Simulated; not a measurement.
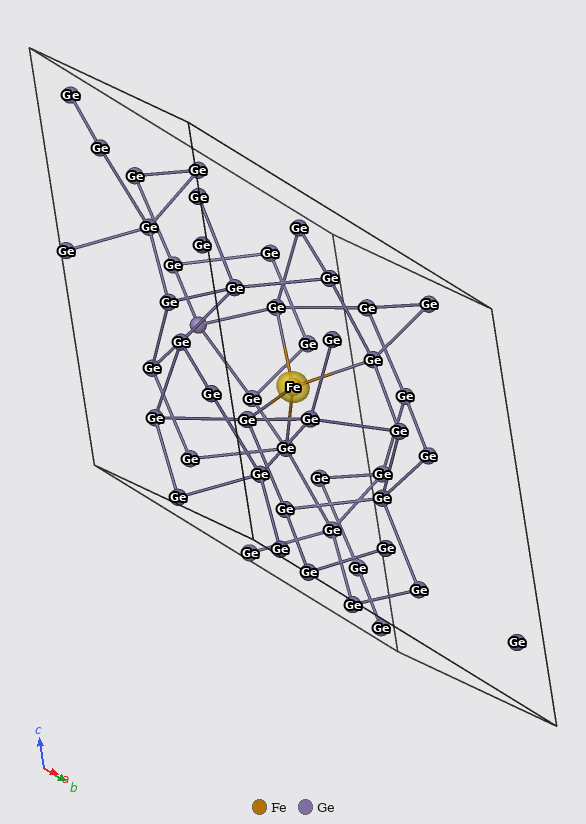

Fe on a germanium site in Ge (48-site supercell, charge −1 at the neutral defect's positions). Spin density (up less down): yellow surfaces at +2, none at −2 e/Å³, in the supercell (defect at the centre) seen slightly off an axis.

Host space group P4_32_12; k mesh 2×2×2, Gaussian smearing of 0.05 eV; spin-polarised; the charge is compensated by a uniform background, with no correction for the cell's size. The defect started at one place with small seeded moments; other sites and spin states weren't tried.

All numbers below come from DFT PBE, scalar-relativistic, plane waves, PAW.

In a PAW calculation such maps are meaningful between the atoms, not at the nuclei.

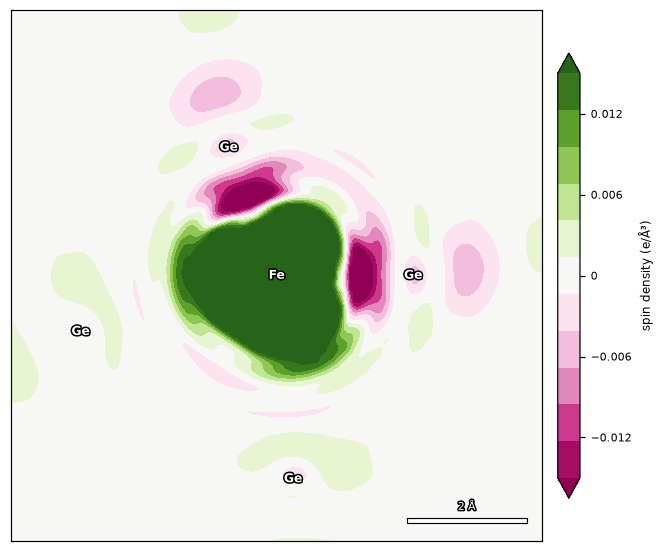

Also shown: a map on a plane through the defect site (centre) and two of its neighbours; periodic copies of the defect may show near the edges.

> How large is the moment, and where does it sit?

The supercell carries 2.6 μB, not a whole number, so levels are partly filled under the smearing.
The unpaired spin is localised: about 90 % of it stands above the even share that like atoms far from the site hold, and about 90 % lies on the five atoms within 2.5 Å of the site, out of 48. The largest shares are on the Fe atom at the site (95 %).
Shares are sums over atomic cells sized by the Bader volumes, so neighbours' cells catch the tails of the central atom's orbitals, and their own moments can be near zero or opposite.
The cell has no gap at its Fermi level, so the moment rests on partly filled levels; PBE's spreading of carriers and the small cell can cause this, and an isolated defect may keep a whole moment.

Run times: 11 min (charged defect) and 36 s (perfect supercell), on 8 threads of Arm Neoverse N1, on a shared host.
